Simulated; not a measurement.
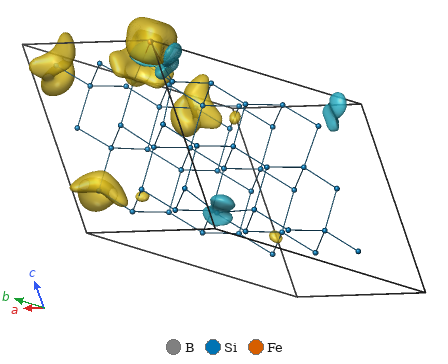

Figure. FeSi$_{53}$B (cell with a defect). Isosurfaces of the spin density at +0.008 (yellow) and −0.008 e/Å³ (cyan), seen at an oblique angle. Sticks mark near contacts.

Spin-polarised.

These are results of DFT PBE, scalar-relativistic, plane waves, PAW, not measurements.

The density is the valence pseudo-density of a PAW calculation; it isn't the true density close to the nuclei.

FeSi$_{53}$B (cell with a defect), 55 atoms, a = 11.60 Å, b = 11.60 Å, c = 11.60 Å, α = 60.00°, β = 60.00°, γ = 60.00°.

Where is the spin, and how is it ordered?

Answer. The largest spin moments sit on Fe: +2.1 μB in one cell of 55 atoms: a single local moment. The cell of the calculation (55 atoms) carries 3.0 μB of net spin moment.

The PBE relaxation behind this (55 atoms in its input) took 7.6 min on 4 threads of virtual AMD Turin (Zen 5), with a peak memory of 5.8 GiB. The host was shared, and the program was a development build.
